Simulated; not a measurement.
## Geometry relaxation, with input and output: SiO₂ (part 1 of 2)

- system: SiO₂ (P1, 24 atoms in the cell)
- method: DFT PBEsol, scalar-relativistic, plane waves, PAW, no spin polarisation

The structure derives from a Materials Project entry. It belongs to a series of runs on one base structure; here: the perfect supercell shaken and relaxed. Figures and captions count atoms from 1; the log counts them from 0 in places.

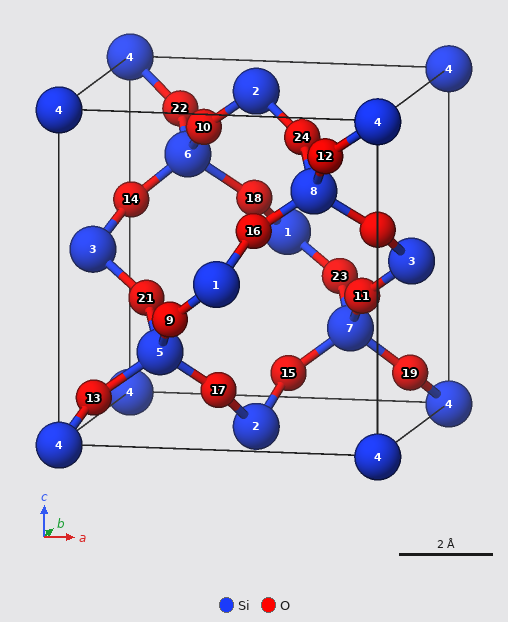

Fig. 1: The starting structure (ball-and-stick view of the cell of the calculation, seen slightly off an axis; atoms are numbered from 1 in the order of the input). An atom can appear more than once, as a periodic image. Near neighbours in the periodic cell (some may lie outside the picture): Si has 4 O at 1.50 to 1.78 Å; O has 2 Si at 1.50 to 1.78 Å.

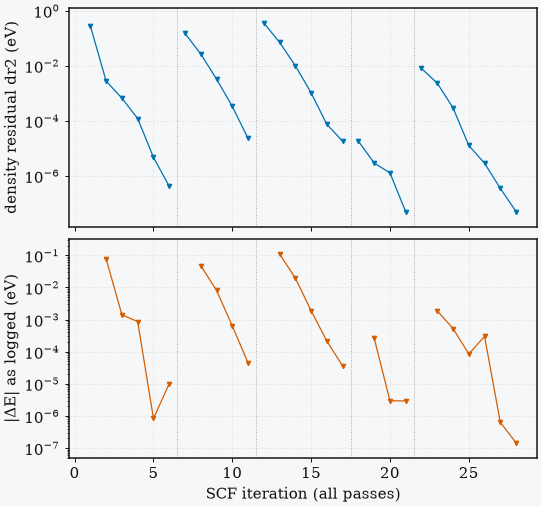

Fig. 2: Convergence of the self-consistent field: density residual dr2 and size of the energy change against the SCF iteration. The dotted lines part the SCF passes of the relaxation: geometry steps, rejected trials and re-solves on a re-selected basis. The 5 passes take 4 to 7 iterations each, 28 in all.

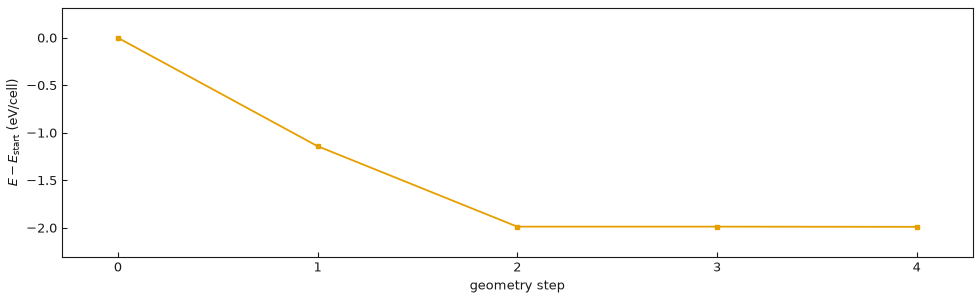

Fig. 3: Progress of the relaxation, step by step (the first geometry is step 0 here and step 1 in the log).

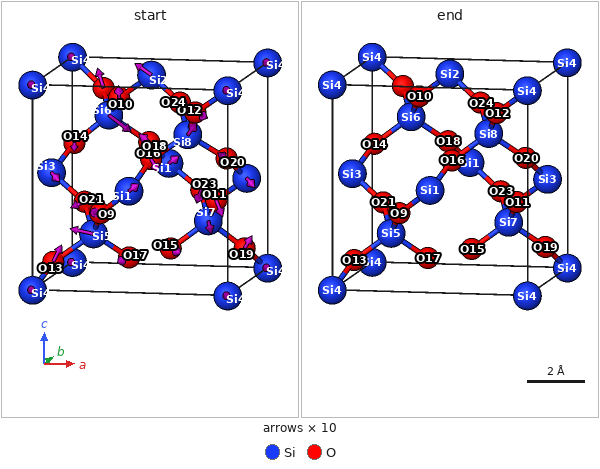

Fig. 4: Before (left) and after (right) the relaxation, at one scale (ball-and-stick view of the cell of the calculation, seen slightly off an axis). The pink arrows give the displacements, magnified 10 times. The atom that moves furthest is Si6 (0.11 Å). By element the largest moves are Si 0.11 Å, O 0.08 Å. The cell doesn't change. Distances before and after: Si6–O18 1.780 → 1.619 Å, Si5–O13 1.739 → 1.619 Å, Si1–O9 1.502 → 1.619 Å, Si6–O10 1.532 → 1.619 Å. Among the angles that change: O15–Si2–O24 115.3° → 108.7°, Si2–O15–Si7 139.0° → 145.4°, O10–Si6–O22 117.2° → 111.0°. The space group (tolerance 0.01 Å) goes from P1 (No. 1) to P2_12_12_1 (No. 19). Over 4 geometry steps the energy falls by 1.989 eV per cell of the calculation. Largest force component: 5.3 eV/Å at the start, 0.0019 eV/Å at the end. (Atoms are counted from 1 in the order of the input.)

The input and output of the run follow.

## Input file
```yaml
crystal:
  lattice:
    - [-4.9817508079, -4.9817508079, 0.0]
    - [-4.9817508079, 4.9817508079, 0.0]
    - [0.0, 0.0, -7.3354258847]
  atoms:
    - { symbol: Si, position: [0.4938998346, 0.0036649821, 0.4932249758] }
    - { symbol: Si, position: [0.5079433816, 0.4997687519, -0.0078742373] }
    - { symbol: Si, position: [0.994356475, 0.5050920144, 0.5016313244] }
    - { symbol: Si, position: [0.9996731574, 1.0055217632, -0.0036877146] }
    - { symbol: Si, position: [0.261381103, 0.2518851343, 0.2450300641] }
    - { symbol: Si, position: [0.2386707404, 0.7456741508, 0.7563707601] }
    - { symbol: Si, position: [0.7481053838, 0.7485018448, 0.2546777357] }
    - { symbol: Si, position: [0.7461371454, 0.2432237926, 0.7429810099] }
    - { symbol: O, position: [0.3333455427, 0.0669369975, 0.3730698745] }
    - { symbol: O, position: [0.3251408171, 0.5820925947, 0.8662124228] }
    - { symbol: O, position: [0.8221731043, 0.581117334, 0.3799046544] }
    - { symbol: O, position: [0.8202031237, 0.0706060948, 0.8768050077] }
    - { symbol: O, position: [0.071381269, 0.1719095229, 0.1145773658] }
    - { symbol: O, position: [0.0762289944, 0.6769133883, 0.6259730255] }
    - { symbol: O, position: [0.5688893389, 0.6815637118, 0.1246101316] }
    - { symbol: O, position: [0.5716720869, 0.1785962849, 0.6278461898] }
    - { symbol: O, position: [0.4260127933, 0.3372690149, 0.1234589888] }
    - { symbol: O, position: [0.4278673386, 0.8321338896, 0.6186036195] }
    - { symbol: O, position: [0.9182087768, 0.8266628273, 0.1152480568] }
    - { symbol: O, position: [0.9284552147, 0.3243360054, 0.6213510727] }
    - { symbol: O, position: [0.18034538, 0.4236669336, 0.376384362] }
    - { symbol: O, position: [0.1758626759, 0.9212036547, 0.8624248986] }
    - { symbol: O, position: [0.6769746327, 0.9186769168, 0.3806224019] }
    - { symbol: O, position: [0.6709441765, 0.4157437639, 0.8739953377] }
basis:
  ecutwfc: 420
  xc_grid: 2
kpoints:
  mp_grid: { grid: [2, 2, 2], shift: [0.5, 0.5, 0.5] }
hamiltonian:
  xc: pbesol
scf:
  occupations: { method: gaussian, width: 0.02 }
output:
  forces: true
  stress: false
  eigenvalues: true
relax:
  adjacent_minimum: "off"
  f_tol: 0.03
  max_steps: 25
```

Launch command:
```bash
dft run input.yaml --threads 8 --pin off --max-ram 16384MiB --backend cpu --events-out ev --progress --plain --runs-dir out
```

## The program's output
```
Engine: dft, aarch64-unknown-linux-gnu
Pseudopotentials: kind: paw
Pseudopotential: Si, paw, valence charge 4, recommended cutoff 420 eV (normal), Si.paw
Pseudopotential: O, paw, valence charge 6, recommended cutoff 420 eV (normal), O.paw
Functional definition: PBEsol
  exchange = pbesol_x
  correlation = pbesol_c
Crystal: 24 atoms, lattice volume = 364.099 Å³
Basis set: ecut = 420 eV, 7109 PW (Γ), exchange–correlation on 96×96×100 points (8 copies of the dense FFT grid, shifted against one another)
Bands: 88, of which v1, the nominal top of the filled ones, is band 64 counted from 1 (63 counted from 0)
Symmetry: 1 space group operations
Space group: P1 (ITA 1), of the structure as read, at distance tolerance 7.1e-5 Å
k-points: 4 of 8 (time reversal used)
Non-local potential: Si, projectors of the file, l = 0: 2, l = 1: 2, l = 2: 2
Non-local potential: O, projectors of the file, l = 0: 2, l = 1: 2, l = 2: 1
PAW form: soft (Blöchl's): semilocal exchange-correlation on the pseudo side does not see the compensation charge
PAW frozen core: Si, regenerated for the run's functional, and the local potential with it (the file was generated under x = pbe(κ = 0.804, μ = 0.2195149727645171), c = pbe(β = 0.06672455060314922))
PAW frozen core: O, regenerated for the run's functional, and the local potential with it (the file was generated under x = pbe(κ = 0.804, μ = 0.2195149727645171), c = pbe(β = 0.06672455060314922))
PAW one-centre angular grid: Si, 110 points (default); XC on 64 Gauss nodes
PAW one-centre angular grid: O, 110 points (default); XC on 64 Gauss nodes
Initial density: superposition of atomic densities (neutral atoms: chi_scale 0, normalization atom), corrected by the library's trained network
Initial wavefunctions: pseudopotential atomic-orbital guess
Functional: x = pbesol(κ = 0.804, μ = 0.12345679012345678), c = pbesol(β = 0.046)
SCF iter   1: F=—  HF=-13971.070850 eV  |F-HF|=—  |Δ(HF+E_count)|=         —  Δρ=1.01e-2  dr2=2.76e-1  ethr=1.77e-3  ⟨swp⟩=7.2  Hψ=1784  notcnv=0  defer=43
preconditioner: auto → Resta (q_TF=auto, 2.292 Å⁻¹)  ε∞=2.8  [insulator: Δε(μ)=6.016 eV  Ē_g=16.262 eV  σ=0.020 eV  W_gap=1.00  n_scr=80 (ndim 8)  ℏωp=22.0 eV  f_vac=0.253  D(μ)=0.00/eV (n_scr^D=0)  ε∞_Penn≈2.8]
SCF iter   2: F=—  HF=-13970.993607 eV  |F-HF|=—  |Δ(HF+E_count)|=   7.72e-2  Δρ=1.47e-3  dr2=2.75e-3  ethr=2.16e-4  ⟨swp⟩=2.0  Hψ=616  notcnv=0  defer=80
SCF iter   3: F=—  HF=-13970.995013 eV  |F-HF|=—  |Δ(HF+E_count)|=   1.41e-3  Δρ=6.08e-4  dr2=6.61e-4  ethr=2.15e-6  ⟨swp⟩=2.0  Hψ=484  notcnv=0  defer=80
SCF iter   4: F=—  HF=-13970.995879 eV  |F-HF|=—  |Δ(HF+E_count)|=   8.66e-4  Δρ=2.10e-4  dr2=1.20e-4  ethr=5.17e-7  ⟨swp⟩=2.0  Hψ=484  notcnv=0  defer=80
iter 5 did not close the SCF: its close was put off for the readings that it lacked (scf_convergence_deferred on its scf_iter line)
SCF iter   5: F=-13970.995887 eV  HF=-13970.995878 eV  |F-HF|=9.24e-6  |Δ(HF+E_count)|=   8.37e-7  Δρ=3.68e-5  dr2=4.67e-6  ethr=9.39e-8  ⟨swp⟩=2.0  Hψ=468  notcnv=0  defer=80
SCF iter   6: F=-13970.995889 eV  HF=-13970.995888 eV  |F-HF|=5.75e-7  |Δ(HF+E_count)|=   1.01e-5  Δρ=1.11e-5  dr2=4.18e-7  ethr=3.65e-9  ⟨swp⟩=12.0  Hψ=2007  notcnv=0
SCF 1 converged in 6 iterations: F = -13970.995889 eV  dr2 = 4.18e-7
  greatest PAW one-centre occupation: 0.867 electrons in one spin orbital (limit 2), on the O atom at site 8 (counted from 0), in its partial waves of l = 0
relax step   1: F+E_penalty+E_count = -13970.99588893 eV  Δ(F+E_penalty+E_count) = +0.000e0 eV  max|allowed force component| = 5.315e0 eV/Å  Δτ_max = 0.0000 Å  (6 SCF iters, dr2 threshold 2.25e-5 eV, accepted)
Initial density: handed on by an earlier stage of this run
Initial wavefunctions: those handed on with the density
iter 1 solved again at ethr=1.13e-4 eV; its pass at ethr=3.10e-3 eV (dr2=1.44e-1 eV) is discarded
SCF iter   1: F=—  HF=-13972.193021 eV  |F-HF|=—  |Δ(HF+E_count)|=         —  Δρ=6.52e-3  dr2=1.49e-1  ethr=1.13e-4  ⟨swp⟩=1.0  Hψ=1031  notcnv=0  defer=80
preconditioner: auto → Resta (q_TF=auto, 2.292 Å⁻¹)  ε∞=2.8  [insulator: Δε(μ)=6.357 eV  Ē_g=16.398 eV  σ=0.020 eV  W_gap=1.00  n_scr=80 (ndim 8)  ℏωp=22.0 eV  f_vac=0.251  D(μ)=0.00/eV (n_scr^D=0)  ε∞_Penn≈2.8]
SCF iter   2: F=—  HF=-13972.145206 eV  |F-HF|=—  |Δ(HF+E_count)|=   4.78e-2  Δρ=2.79e-3  dr2=2.66e-2  ethr=1.13e-4  ⟨swp⟩=3.0  Hψ=524  notcnv=0  defer=80
SCF iter   3: F=—  HF=-13972.137028 eV  |F-HF|=—  |Δ(HF+E_count)|=   8.18e-3  Δρ=1.14e-3  dr2=3.28e-3  ethr=2.08e-5  ⟨swp⟩=3.0  Hψ=515  notcnv=0  defer=80
SCF iter   4: F=—  HF=-13972.136392 eV  |F-HF|=—  |Δ(HF+E_count)|=   6.36e-4  Δρ=2.77e-4  dr2=3.32e-4  ethr=2.56e-6  ⟨swp⟩=2.0  Hψ=545  notcnv=0  defer=80
SCF iter   5: F=-13972.136449 eV  HF=-13972.136437 eV  |F-HF|=1.19e-5  |Δ(HF+E_count)|=   4.51e-5  Δρ=6.97e-5  dr2=2.28e-5  ethr=7.81e-8  ⟨swp⟩=14.2  Hψ=2265  notcnv=0
SCF 2 converged in 5 iterations: F = -13972.136449 eV  dr2 = 2.28e-5
  greatest PAW one-centre occupation: 0.864 electrons in one spin orbital (limit 2), on the O atom at site 8 (counted from 0), in its partial waves of l = 0
relax step   2: F+E_penalty+E_count = -13972.13644937 eV  Δ(F+E_penalty+E_count) = -1.141e0 eV  max|allowed force component| = 2.916e0 eV/Å  Δτ_max = 0.0438 Å  (5 SCF iters, dr2 threshold 1.00e-4 eV, accepted)
iter 1 solved again at ethr=2.71e-4 eV; its pass at ethr=3.10e-3 eV (dr2=3.47e-1 eV) is discarded
SCF iter   1: F=—  HF=-13973.115160 eV  |F-HF|=—  |Δ(HF+E_count)|=         —  Δρ=1.07e-2  dr2=3.57e-1  ethr=2.71e-4  ⟨swp⟩=1.0  Hψ=1272  notcnv=0  defer=80
preconditioner: auto → Resta (q_TF=auto, 2.292 Å⁻¹)  ε∞=2.8  [insulator: Δε(μ)=6.735 eV  Ē_g=16.496 eV  σ=0.020 eV  W_gap=1.00  n_scr=80 (ndim 8)  ℏωp=22.0 eV  f_vac=0.253  D(μ)=0.00/eV (n_scr^D=0)  ε∞_Penn≈2.8]
SCF iter   2: F=—  HF=-13973.004593 eV  |F-HF|=—  |Δ(HF+E_count)|=   1.11e-1  Δρ=4.56e-3  dr2=7.03e-2  ethr=2.71e-4  ⟨swp⟩=2.8  Hψ=482  notcnv=0  defer=80
SCF iter   3: F=—  HF=-13972.984954 eV  |F-HF|=—  |Δ(HF+E_count)|=   1.96e-2  Δρ=1.94e-3  dr2=9.92e-3  ethr=5.50e-5  ⟨swp⟩=3.0  Hψ=576  notcnv=0  defer=80
SCF iter   4: F=—  HF=-13972.983063 eV  |F-HF|=—  |Δ(HF+E_count)|=   1.89e-3  Δρ=4.53e-4  dr2=1.03e-3  ethr=7.75e-6  ⟨swp⟩=2.0  Hψ=495  notcnv=0  defer=80
SCF iter   5: F=—  HF=-13972.983277 eV  |F-HF|=—  |Δ(HF+E_count)|=   2.14e-4  Δρ=1.43e-4  dr2=7.37e-5  ethr=8.06e-7  ⟨swp⟩=2.8  Hψ=506  notcnv=0  defer=80
SCF iter   6: F=-13972.983312 eV  HF=-13972.983313 eV  |F-HF|=6.09e-7  |Δ(HF+E_count)|=   3.58e-5  Δρ=7.90e-5  dr2=1.80e-5  ethr=5.76e-8  ⟨swp⟩=14.8  Hψ=2160  notcnv=0
SCF 3 converged in 6 iterations: F = -13972.983312 eV  dr2 = 1.80e-5
  greatest PAW one-centre occupation: 0.860 electrons in one spin orbital (limit 2), on the O atom at site 21 (counted from 0), in its partial waves of l = 0
relax step   3: F+E_penalty+E_count = -13972.98331235 eV  Δ(F+E_penalty+E_count) = -8.469e-1 eV  max|allowed force component| = 4.041e-2 eV/Å  Δτ_max = 0.0901 Å  (6 SCF iters, dr2 threshold 1.00e-4 eV, accepted)
iter 1 solved again at ethr=1.40e-8 eV; its pass at ethr=3.10e-3 eV (dr2=1.80e-5 eV) is discarded
SCF iter   1: F=—  HF=-13972.983051 eV  |F-HF|=—  |Δ(HF+E_count)|=         —  Δρ=7.90e-5  dr2=1.80e-5  ethr=1.40e-8  ⟨swp⟩=1.0  Hψ=848  notcnv=0
preconditioner: auto → Resta (q_TF=auto, 2.292 Å⁻¹)  ε∞=2.8  [insulator: Δε(μ)=6.756 eV  Ē_g=16.484 eV  σ=0.020 eV  W_gap=1.00  n_scr=80 (ndim 8)  ℏωp=22.0 eV  f_vac=0.254  D(μ)=0.00/eV (n_scr^D=0)  ε∞_Penn≈2.8]
SCF iter   2: F=—  HF=-13972.983315 eV  |F-HF|=—  |Δ(HF+E_count)|=   2.65e-4  Δρ=2.33e-5  dr2=2.92e-6  ethr=1.40e-8  ⟨swp⟩=2.2  Hψ=492  notcnv=0
SCF iter   3: F=—  HF=-13972.983318 eV  |F-HF|=—  |Δ(HF+E_count)|=   2.97e-6  Δρ=1.36e-5  dr2=1.27e-6  ethr=2.28e-9  ⟨swp⟩=3.0  Hψ=473  notcnv=0
SCF iter   4: F=-13972.983321 eV  HF=-13972.983321 eV  |F-HF|=1.04e-9  |Δ(HF+E_count)|=   2.94e-6  Δρ=4.14e-6  dr2=4.90e-8  ethr=7.81e-11  ⟨swp⟩=6.0  Hψ=1726  notcnv=0
SCF 4 converged in 4 iterations: F = -13972.983321 eV  dr2 = 4.90e-8
relax step   4: F+E_penalty+E_count = -13972.98332115 eV  Δ(F+E_penalty+E_count) = -8.802e-6 eV  max|allowed force component| = 4.028e-2 eV/Å  Δτ_max = 0.0000 Å  (4 SCF iters, accepted)
SCF iter   1: F=—  HF=-13972.987529 eV  |F-HF|=—  |Δ(HF+E_count)|=         —  Δρ=1.89e-3  dr2=7.95e-3  ethr=1.55e-4  ⟨swp⟩=3.0  Hψ=717  notcnv=0  defer=80
preconditioner: auto → Resta (q_TF=auto, 2.292 Å⁻¹)  ε∞=2.8  [insulator: Δε(μ)=6.775 eV  Ē_g=16.488 eV  σ=0.020 eV  W_gap=1.00  n_scr=80 (ndim 8)  ℏωp=22.0 eV  f_vac=0.254  D(μ)=0.00/eV (n_scr^D=0)  ε∞_Penn≈2.8]
SCF iter   2: F=—  HF=-13972.985658 eV  |F-HF|=—  |Δ(HF+E_count)|=   1.87e-3  Δρ=1.01e-3  dr2=2.31e-3  ethr=6.21e-6  ⟨swp⟩=1.0  Hψ=408  notcnv=0  defer=80
SCF iter   3: F=—  HF=-13972.985129 eV  |F-HF|=—  |Δ(HF+E_count)|=   5.28e-4  Δρ=3.46e-4  dr2=2.96e-4  ethr=1.81e-6  ⟨swp⟩=2.0  Hψ=464  notcnv=0  defer=80
SCF iter   4: F=—  HF=-13972.985044 eV  |F-HF|=—  |Δ(HF+E_count)|=   8.53e-5  Δρ=8.30e-5  dr2=1.26e-5  ethr=2.31e-7  ⟨swp⟩=2.0  Hψ=480  notcnv=0  defer=80
SCF iter   5: F=—  HF=-13972.985344 eV  |F-HF|=—  |Δ(HF+E_count)|=   3.00e-4  Δρ=3.31e-5  dr2=2.86e-6  ethr=9.87e-9  ⟨swp⟩=2.2  Hψ=514  notcnv=0  defer=80
SCF iter   6: F=—  HF=-13972.985343 eV  |F-HF|=—  |Δ(HF+E_count)|=   6.32e-7  Δρ=1.07e-5  dr2=3.49e-7  ethr=2.24e-9  ⟨swp⟩=2.0  Hψ=464  notcnv=0  defer=80
SCF iter   7: F=-13972.985344 eV  HF=-13972.985344 eV  |F-HF|=3.70e-8  |Δ(HF+E_count)|=   1.46e-7  Δρ=4.12e-6  dr2=5.00e-8  ethr=7.81e-11  ⟨swp⟩=14.0  Hψ=2087  notcnv=0
SCF 5 converged in 7 iterations: F = -13972.985344 eV  dr2 = 5.00e-8
  greatest PAW one-centre occupation: 0.860 electrons in one spin orbital (limit 2), on the O atom at site 18 (counted from 0), in its partial waves of l = 0
relax step   5: F+E_penalty+E_count = -13972.98534365 eV  Δ(F+E_penalty+E_count) = -2.022e-3 eV  max|allowed force component| = 1.866e-3 eV/Å  Δτ_max = 0.0237 Å  (7 SCF iters, accepted)
SCF converged after 7 iterations
Free energy (F): -13972.985344 eV
Harris-Foulkes:  -13972.985344 eV  (|F-HF|=3.70e-8)
Internal energy: -13972.985344 eV  (E = F + TS)
E sigma→0 (E₀):  -13972.985344 eV
Fermi energy:    3.901507 eV
--- Per-component energies (eV) ---
  E_band       = -774.195230
  E_kinetic    = 3206.268310
  E_local      = -9400.839665  (includes V_loc(G=0)·N_el)
  E_nonlocal   = 967.844419
  E_hartree    = 3472.941213
  E_xc         = -1611.263899
  E_vxc        = -1881.025040  (∫ρ·V_xc dr)
  E_paw        = -6447.344177  (= ΣΔE_a)
  E_vpaw       = -612.367250  (= ΣTr[D̂ρ^β])
  E_aug_tail   = 0.041648  (compensation charges beyond the density's cutoff)
  E_ewald      = -4161.450285
  E_core_change = 0.817092  (= ΣΔE_core)
  E_smearing   = -0.000000  (= −TS)
  E_closure    = -0.000000  (closes the sum)
  Σ components = -13972.985344   (vs F -13972.985344, Δ=0.00e0)
```

The PBEsol relaxation behind this (24 atoms in its input) took 13 s (wall time) on 8 threads of Arm Neoverse V1, with a peak memory of 0.87 GiB. The host was shared, and the program was a development build.
